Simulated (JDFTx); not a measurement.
**Single-point calculation at one volume of an equation of state, with input and output: SiC**

The run: single-point calculation at one volume of an equation of state of SiC (2 atoms in the cell). Method and program: Kohn-Sham DFT of a periodic cell, PBEsol, PseudoDojo-SR-PBEsol-0.4.1-standard, no spin polarisation (JDFTx 1.7.0 (patched build)).

The structure derives from an entry of the Crystallography Open Database. It belongs to a series of runs on one base structure; here: volume scaled by 1.02.

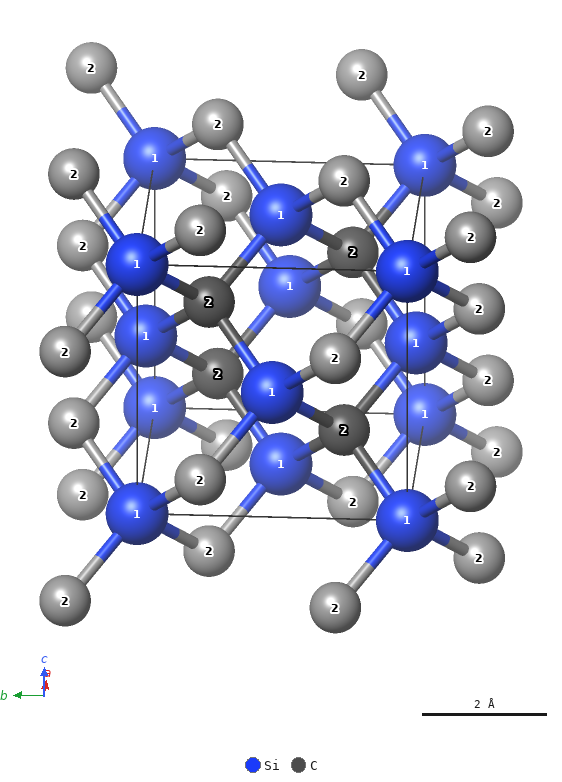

The input geometry (ball-and-stick view of the cell 4 times as large as that of the calculation, set on its symmetry axes, seen at an oblique angle; neighbours outside the cell are drawn fainter; atoms are numbered from 1 in the order of the input). An atom can appear more than once, as a periodic image. Near neighbours in the periodic cell (some may lie outside the picture): Si has 4 C at 1.90 Å; C has 4 Si at 1.90 Å.

Summary:

| quantity | value |
| --- | --- |
| outcome | converged |
| space group (tolerance 0.01 Å) | F-43m (216) |
| electrons treated | 8 |
| free energy | −264.0392 eV |
| gap on the k-point mesh | 1.26 eV |
| pressure | −4.33 GPa |
| largest force (length of the vector) | under 0.001 eV/Å |
| hardware | 1 thread of Arm Neoverse V2, 24 GiB of memory available, shared host |
| wall time | 32 s |
| peak memory | 0.08 GiB |

The input:
```
lattice \
    0.0000000000     4.1449836442     4.1449836442 \
    4.1449836442     0.0000000000     4.1449836442 \
    4.1449836442     4.1449836442     0.0000000000
coords-type Lattice
ion Si     0.0000000000     0.0000000000     0.0000000000 1
ion C      0.7500000000     0.7500000000     0.7500000000 1

ion-species pseudo/Si.upf
ion-species pseudo/C.upf
elec-cutoff 41 328
elec-ex-corr gga-PBEsol
kpoint-folding 10 10 10
elec-smearing Fermi 0.0018374661
elec-n-bands 9
electronic-SCF nIterations 100 energyDiffThreshold 1e-09
electronic-minimize nIterations 30 energyDiffThreshold 1e-7
forces-output-coords Cartesian

dump-name run.$VAR
dump End Ecomponents EigStats BandEigs Kpoints Forces Stress
```

Run as:
```bash
jdftx -c 1 -i SiC.in -o SiC.out
```

What the program printed:
```
*************** JDFTx 1.7.0 (patched build) ***************

Input parsed successfully to the following command list (including defaults):
[... the input with its defaults ...]

---------- Setting up symmetries ----------

Found 48 point-group symmetries of the bravais lattice
Found 24 space-group symmetries with basis
Applied RMS atom displacement 0 bohrs to make symmetries exact.

---------- Initializing the Grid ----------
R =
[            0      4.14498      4.14498  ]
[      4.14498            0      4.14498  ]
[      4.14498      4.14498            0  ]
unit cell volume = 142.429
G =
[  -0.757926   0.757926   0.757926  ]
[   0.757926  -0.757926   0.757926  ]
[   0.757926   0.757926  -0.757926  ]
Minimum fftbox size, Smin = [  48  48  48  ]
Chosen fftbox size, S = [  48  48  48  ]

---------- Initializing tighter grid for wavefunction operations ----------
R =
[            0      4.14498      4.14498  ]
[      4.14498            0      4.14498  ]
[      4.14498      4.14498            0  ]
unit cell volume = 142.429
G =
[  -0.757926   0.757926   0.757926  ]
[   0.757926  -0.757926   0.757926  ]
[   0.757926   0.757926  -0.757926  ]
Minimum fftbox size, Smin = [  36  36  36  ]
Chosen fftbox size, S = [  36  36  36  ]

---------- Exchange Correlation functional ----------
Initalized PBEsol GGA exchange.
Initalized PBEsol GGA correlation.

---------- Setting up pseudopotentials ----------
Width of ionic core gaussian charges (only for fluid interactions / plotting) set to 0

Reading pseudopotential file 'pseudo/Si.upf':
  'Si' pseudopotential, 'PBESOL' functional
  Generated using ONCVPSP code by D. R. Hamann
  4 valence electrons, 2 orbitals, 6 projectors, 1001 radial grid points, with lMax = 2
    3S    l: 0   occupation:  2.0   eigenvalue: -0.395742
    3P    l: 1   occupation:  2.0   eigenvalue: -0.149099
  Core radius for overlap checks: 1.86 bohrs.

Reading pseudopotential file 'pseudo/C.upf':
  'C' pseudopotential, 'PBESOL' functional
  Generated using ONCVPSP code by D. R. Hamann
  4 valence electrons, 2 orbitals, 4 projectors, 1001 radial grid points, with lMax = 1
    2S    l: 0   occupation:  2.0   eigenvalue: -0.501565
    2P    l: 1   occupation:  2.0   eigenvalue: -0.192331
  Core radius for overlap checks: 1.21 bohrs.

Initialized 2 species with 2 total atoms.

Folded 1 k-points by 10x10x10 to 1000 k-points.

---------- Setting up k-points, bands, fillings ----------
Adding inversion symmetry to k-mesh for non-inversion-symmetric unit cell.
Reduced to 47 k-points under symmetry.
Computing the number of bands and number of electrons
Calculating initial fillings.
nElectrons:   8.000000   nBands: 9   nStates: 47

----- Setting up reduced wavefunction bases (one per k-point) -----
average nbasis = 1785.659 , ideal nbasis = 1785.946

---------- Setting up ewald sum ----------
Optimum gaussian width for ewald sums = 1.882580 bohr.
Real space sum over 1331 unit cells with max indices [  5  5  5  ]
Reciprocal space sum over 2197 terms with max indices [  6  6  6  ]

---------- Allocating electronic variables ----------
Initializing wave functions:  linear combination of atomic orbitals
Note: number of bands (9) exceeds available atomic orbitals (8)
Si pseudo-atom occupations:   s ( 2 )  p ( 2 )
C pseudo-atom occupations:   s ( 2 )  p ( 2 )
	FillingsUpdate:  mu: +0.485049981  nElectrons: 8.000000
LCAOMinimize: Iter:   0  F: -9.5337414076429319  |grad|_K:  1.049e-02  alpha:  1.000e+00
	FillingsUpdate:  mu: +0.424856403  nElectrons: 8.000000
LCAOMinimize: Iter:   1  F: -9.6249549407908432  |grad|_K:  1.785e-04  alpha:  4.189e-01  linmin: -4.739e-01  cgtest:  8.053e-01
LCAOMinimize: Encountered beta<0, resetting CG.
[... 6 lines of inner loops ...]
LCAOMinimize: Iter:   4  F: -9.6249905437206920  |grad|_K:  4.808e-07  alpha:  7.728e-01  linmin:  2.356e-05  cgtest: -4.225e-05
	FillingsUpdate:  mu: +0.423525100  nElectrons: 8.000000
LCAOMinimize: Iter:   5  F: -9.6249905439548300  |grad|_K:  1.376e-08  alpha:  5.319e-01  linmin:  1.177e-04  cgtest:  5.357e-04
LCAOMinimize: Converged (|Delta F|<1.000000e-06 for 2 iters).

-------- Electronic minimization -----------
Will mix electronic density at each iteration.
	FillingsUpdate:  mu: +0.423525100  nElectrons: 8.000000
	FillingsUpdate:  mu: +0.360903673  nElectrons: 8.000000
SCF: Cycle:  0   F: -9.701873479480973   dF: -7.688e-02   |Residual|: 5.729e-02   |deigs|: 1.712e-01
	FillingsUpdate:  mu: +0.359871766  nElectrons: 8.000000
SCF: Cycle:  1   F: -9.703130118098736   dF: -1.257e-03   |Residual|: 3.119e-02   |deigs|: 1.284e-02
	FillingsUpdate:  mu: +0.360806598  nElectrons: 8.000000
SCF: Cycle:  2   F: -9.703233693193329   dF: -1.036e-04   |Residual|: 4.721e-03   |deigs|: 3.552e-03
	FillingsUpdate:  mu: +0.361622922  nElectrons: 8.000000
SCF: Cycle:  3   F: -9.703254409345725   dF: -2.072e-05   |Residual|: 3.435e-03   |deigs|: 1.311e-03
	FillingsUpdate:  mu: +0.361535716  nElectrons: 8.000000
SCF: Cycle:  4   F: -9.703260812912834   dF: -6.404e-06   |Residual|: 8.183e-04   |deigs|: 3.262e-04
	FillingsUpdate:  mu: +0.361541040  nElectrons: 8.000000
SCF: Cycle:  5   F: -9.703261017177006   dF: -2.043e-07   |Residual|: 4.350e-04   |deigs|: 1.844e-04
	FillingsUpdate:  mu: +0.361566386  nElectrons: 8.000000
SCF: Cycle:  6   F: -9.703261192489441   dF: -1.753e-07   |Residual|: 1.208e-04   |deigs|: 1.541e-04
	FillingsUpdate:  mu: +0.361572048  nElectrons: 8.000000
SCF: Cycle:  7   F: -9.703261206274410   dF: -1.378e-08   |Residual|: 2.744e-05   |deigs|: 1.394e-04
	FillingsUpdate:  mu: +0.361576192  nElectrons: 8.000000
SCF: Cycle:  8   F: -9.703261208474627   dF: -2.200e-09   |Residual|: 1.028e-05   |deigs|: 1.201e-04
	FillingsUpdate:  mu: +0.361576281  nElectrons: 8.000000
SCF: Cycle:  9   F: -9.703261209134400   dF: -6.598e-10   |Residual|: 8.770e-06   |deigs|: 1.607e-04
	FillingsUpdate:  mu: +0.361575947  nElectrons: 8.000000
SCF: Cycle: 10   F: -9.703261209343454   dF: -2.091e-10   |Residual|: 4.212e-06   |deigs|: 1.560e-04
SCF: Converged (|Delta E|<1.000000e-09 for 2 iters).

Setting wave functions to eigenvectors of Hamiltonian

# Stress tensor in Cartesian coordinates [Eh/a0^3]:
[  0.000147254            0            0  ]
[            0  0.000147254            0  ]
[            0            0  0.000147254  ]

# Ionic positions in lattice coordinates:
ion Si   0.000000000000000   0.000000000000000   0.000000000000000 1
ion C   0.750000000000000   0.750000000000000   0.750000000000000 1

# Forces in Cartesian coordinates:
force Si   0.000000000000000   0.000000000000000  -0.000000000000000 1
force C  -0.000000000000000  -0.000000000000000   0.000000000000000 1

# Energy components:
   Eewald =      -10.3967561882749653
       EH =        1.1531887498401545
     Eloc =       -3.3985927856992832
      Enl =        0.3023017606168934
      Exc =       -3.7382419054289113
 Exc_core =        0.5526278949913075
       KE =        5.8222112661822827
-------------------------------------
     Etot =       -9.7032612077725240
       TS =        0.0000000015709305
-------------------------------------
        F =       -9.7032612093434540

IonicMinimize: Iter:   0  F: -9.703261209343454  |grad|_K:        nan
IonicMinimize: None of the convergence criteria satisfied after 0 iterations.

#--- Lowdin population analysis ---
# oxidation-state Si +1.053
# oxidation-state C -0.983

Dumping 'run.eigStats' ...
	eMin: -0.223697 at state 0 ( [ +0.000000 +0.000000 +0.000000 ] spin 0 )
	HOMO: +0.337775 at state 0 ( [ +0.000000 +0.000000 +0.000000 ] spin 0 )
	mu  : +0.361576
	LUMO: +0.383988 at state 30 ( [ +0.000000 +0.500000 +0.500000 ] spin 0 )
	eMax: +0.917308 at state 5 ( [ +0.000000 +0.000000 +0.500000 ] spin 0 )
	HOMO-LUMO gap: +0.046213
	Optical gap  : +0.163017 at state 30 ( [ +0.000000 +0.500000 +0.500000 ] spin 0 )
Done!
```

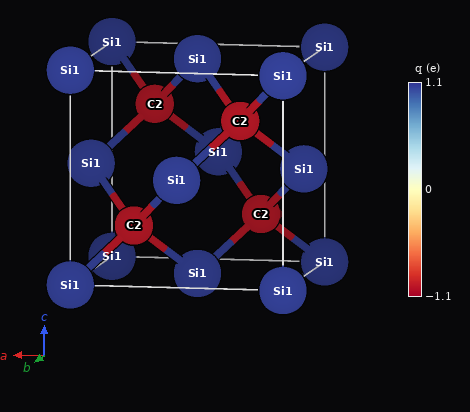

Löwdin charges, as the colour of each atom (ball-and-stick view of the cell 4 times as large as that of the calculation, set on its symmetry axes, seen at an oblique angle; atoms are numbered from 1 in the order of the input). By element: Si +1.05 and C −0.98 e.
